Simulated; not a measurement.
AlP: single-point calculation

System: AlP (4 atoms in the cell).
Method: DFT PBEsol, scalar-relativistic, plane waves, PAW, no spin polarisation.

The structure derives from a Materials Project entry. It belongs to a series of runs on one base structure; here: one atom moved. Figures and captions count atoms from 1; the log counts them from 0 in places.

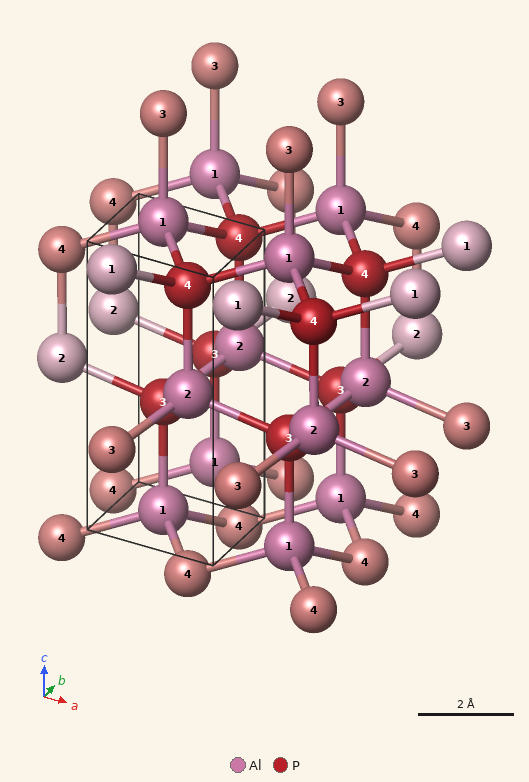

*The structure as given in the input (ball-and-stick view of the cell of the calculation, repeated 2 × 2 × 1, seen slightly off an axis; neighbours outside the cell are drawn fainter; atoms are numbered from 1 in the order of the input).*

Near neighbours in the crystal (not all of them lie inside the picture): Al has 4 P at 2.33 to 2.39 Å; P has 4 Al at 2.33 to 2.39 Å.

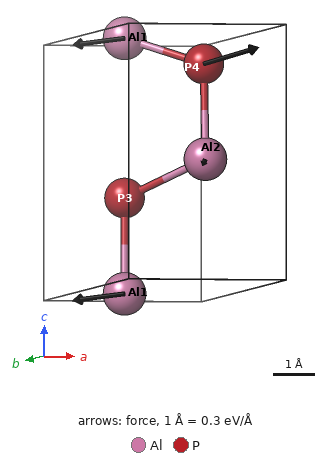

*Forces on the atoms as black arrows (ball-and-stick view of the cell of the calculation, seen at an oblique angle; atoms are numbered from 1 in the order of the input); the smallest are left out.*

The largest act on P4 (0.46 eV/Å); Al1 (0.43 eV/Å). The geometry is not a stationary point of this energy.

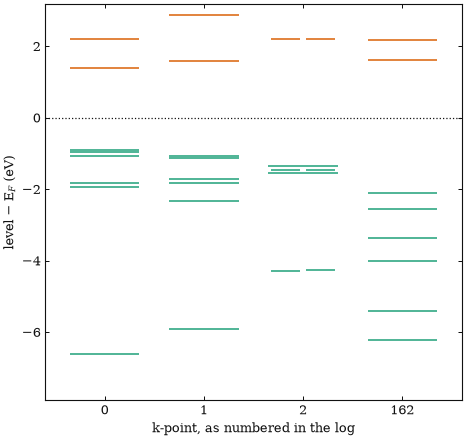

*Kohn–Sham levels near the Fermi level (dotted) at the few k-points that the log prints; levels within 0.02 eV of each other stand side by side.*

Among these points the highest filled and lowest empty levels are 2.29 eV apart; the gap on the full mesh, 1.82 eV, has an edge at a point that isn't printed.

The input and output of the run follow.

**Input**
```yaml
crystal:
  lattice:
    - [3.8634827889, 0.0, 0.0]
    - [-1.9317413945, 3.3458742423, 0.0]
    - [0.0, 0.0, 6.34144315]
  atoms:
    - { symbol: Al, position: [0.33333333, 0.66666667, 6.9e-05] }
    - { symbol: Al, position: [0.66666667, 0.33333333, 0.500069] }
    - { symbol: P, position: [0.33333333, 0.66666667, 0.374931] }
    - { symbol: P, position: [0.6597196823, 0.3395559189, 0.8735070339] }
basis:
  ecutwfc: 420
kpoints:
  mp_grid: { grid: [9, 9, 4] }
hamiltonian:
  xc: pbesol
scf:
  occupations: { method: gaussian, width: 0.02 }
output:
  forces: true
  stress: true
  eigenvalues: true
```

Launch command:
```bash
dft run input.yaml --threads 1 --pin off --max-ram 1331MiB --backend cpu --events-out ev --progress --plain --runs-dir out
```

**What the program printed**
```
Engine: dft, x86_64-unknown-linux-gnu
Pseudopotentials: kind: paw
Pseudopotential: Al, paw, valence charge 3, recommended cutoff 420 eV (normal), Al.paw
Pseudopotential: P, paw, valence charge 5, recommended cutoff 420 eV (normal), P.paw
Functional definition: PBEsol
  exchange = pbesol_x
  correlation = pbesol_c
Crystal: 4 atoms, lattice volume = 81.974 Å³
Basis set: ecut = 420 eV, 1617 PW (Γ), exchange–correlation on 54×54×90 points (8 copies of the dense FFT grid, shifted against one another)
Bands: 12, of which v1, the nominal top of the filled ones, is band 8 counted from 1 (7 counted from 0)
Symmetry: 1 space group operations
Space group: P1 (ITA 1), of the structure as read, at distance tolerance 4.3e-5 Å
k-points: 163 of 324 (time reversal used)
Non-local potential: Al, projectors of the file, l = 0: 2, l = 1: 2, l = 2: 1
Non-local potential: P, projectors of the file, l = 0: 2, l = 1: 2, l = 2: 2
PAW form: soft (Blöchl's): semilocal exchange-correlation on the pseudo side does not see the compensation charge
PAW frozen core: Al, regenerated for the run's functional, and the local potential with it (the file was generated under x = pbe(κ = 0.804, μ = 0.2195149727645171), c = pbe(β = 0.06672455060314922))
PAW frozen core: P, regenerated for the run's functional, and the local potential with it (the file was generated under x = pbe(κ = 0.804, μ = 0.2195149727645171), c = pbe(β = 0.06672455060314922))
PAW one-centre angular grid: Al, 110 points (default); XC on 64 Gauss nodes
PAW one-centre angular grid: P, 110 points (default); XC on 64 Gauss nodes
Initial density: superposition of atomic densities (neutral atoms: chi_scale 0, normalization atom), corrected by the library's trained network
Initial wavefunctions: pseudopotential atomic-orbital guess
Functional: x = pbesol(κ = 0.804, μ = 0.12345679012345678), c = pbesol(β = 0.046)
SCF iter   1: F=—  HF=-2531.453486 eV  |F-HF|=—  |Δ(HF+E_count)|=         —  Δρ=3.42e-3  dr2=1.72e-2  ethr=1.77e-3  ⟨swp⟩=7.8  Hψ=16458  notcnv=0
preconditioner: auto → none  [insulator: Δε(μ)=1.768 eV  Ē_g=8.368 eV  σ=0.020 eV  W_gap=1.00  n_scr=10 (ndim 8)  ℏωp=16.4 eV  f_vac=0.000  D(μ)=0.00/eV (n_scr^D=0)  ε∞_Penn≈4.8]
SCF iter   2: F=—  HF=-2531.448528 eV  |F-HF|=—  |Δ(HF+E_count)|=   4.96e-3  Δρ=1.00e-3  dr2=8.14e-4  ethr=1.07e-4  ⟨swp⟩=3.1  Hψ=5330  notcnv=0
SCF iter   3: F=—  HF=-2531.448513 eV  |F-HF|=—  |Δ(HF+E_count)|=   1.41e-5  Δρ=3.97e-4  dr2=1.26e-4  ethr=5.09e-6  ⟨swp⟩=2.2  Hψ=3005  notcnv=0
SCF iter   4: F=—  HF=-2531.448547 eV  |F-HF|=—  |Δ(HF+E_count)|=   3.30e-5  Δρ=1.04e-4  dr2=3.94e-5  ethr=7.90e-7  ⟨swp⟩=2.3  Hψ=2922  notcnv=0
SCF iter   5: F=—  HF=-2531.448511 eV  |F-HF|=—  |Δ(HF+E_count)|=   3.58e-5  Δρ=5.21e-5  dr2=2.22e-6  ethr=2.46e-7  ⟨swp⟩=2.0  Hψ=2745  notcnv=0
SCF iter   6: F=-2531.448511 eV  HF=-2531.448511 eV  |F-HF|=1.19e-8  |Δ(HF+E_count)|=   3.04e-7  Δρ=6.78e-6  dr2=2.80e-8  ethr=6.25e-10  ⟨swp⟩=5.0  Hψ=11629  notcnv=0
SCF 1 converged in 6 iterations: F = -2531.448511 eV  dr2 = 2.80e-8
  greatest PAW one-centre occupation: 0.778 electrons in one spin orbital (limit 2), on the P atom at site 3 (counted from 0), in its partial waves of l = 0
SCF converged after 6 iterations
Free energy (F): -2531.448511 eV
Harris-Foulkes:  -2531.448511 eV  (|F-HF|=1.19e-8)
Internal energy: -2531.448511 eV  (E = F + TS)
E sigma→0 (E₀):  -2531.448511 eV
Fermi energy:    5.971628 eV
--- Per-component energies (eV) ---
  E_band       = 7.630218
  E_kinetic    = 186.960669
  E_local      = -166.399018  (includes V_loc(G=0)·N_el)
  E_nonlocal   = 89.677852
  E_hartree    = 50.045385
  E_xc         = -200.949225
  E_vxc        = -179.860186  (∫ρ·V_xc dr)
  E_paw        = -2018.111593  (= ΣΔE_a)
  E_vpaw       = -22.839830  (= ΣTr[D̂ρ^β])
  E_aug_tail   = 0.000001  (compensation charges beyond the density's cutoff)
  E_ewald      = -472.803052
  E_core_change = 0.130470  (= ΣΔE_core)
  E_smearing   = -0.000000  (= −TS)
  E_closure    = 0.000000  (closes the sum)
  Σ components = -2531.448511   (vs F -2531.448511, Δ=0.00e0)
--- Forces (eV/Å), atoms counted from 1 ---
  atom   1  Al    -0.37666429     0.20431915    -0.01827338
  atom   2  Al    -0.02216255     0.01192801    -0.05238313
  atom   3  P     -0.00078358     0.00042923    -0.02026242
  atom   4  P      0.39961530    -0.21667936     0.09088033
  max |Σ_I F_I| component: 3.86e-5 eV/Å
--- Stress (GPa, compression-positive) ---
        0.149090      -0.609484      -0.440956
       -0.609484      -0.507725       0.239482
       -0.440953       0.239485       0.050669
  P = ⅓ Tr σ = -0.1027 GPa (-1.027 kbar)
--- Band table (eV; the first three rows and the last of 163) ---
  k-point 0: bands = ["-6.5707", "-4.8858", "-0.6461", "4.0369", "4.1508", "4.8863", "5.0131", "5.0615", "7.3505", "8.1823", "9.1956", "9.2130"]
  k-point 1: bands = ["-6.3981", "-5.2578", "0.0654", "3.6513", "4.1559", "4.2625", "4.8346", "4.9077", "7.5657", "8.8462", "9.2840", "9.3336"]
  k-point 2: bands = ["-5.9212", "-5.9030", "1.6949", "1.7107", "4.4298", "4.5079", "4.5087", "4.6208", "8.1640", "8.1775", "9.6184", "9.7062"]
  k-point 162: bands = ["-5.0921", "-4.3722", "-0.2433", "0.5703", "1.9514", "2.6001", "3.4285", "3.8556", "7.5968", "8.1556", "9.1658", "9.7115"]
```

**Summary**

| quantity | value |
| --- | --- |
| outcome | converged |
| space group (tolerance 0.01 Å) | Cm (8) |
| electrons treated | 16 |
| free energy | −2531.4485 eV |
| Fermi energy | 5.972 eV |
| gap on the k-point mesh | 1.82 eV |
| pressure | −0.10 GPa |
| largest force (length of the vector) | 0.464 eV/Å |
| hardware | 1 thread of an x86-64 CPU, shared host |
| wall time | 8.2 s |
| peak memory | 0.49 GiB |
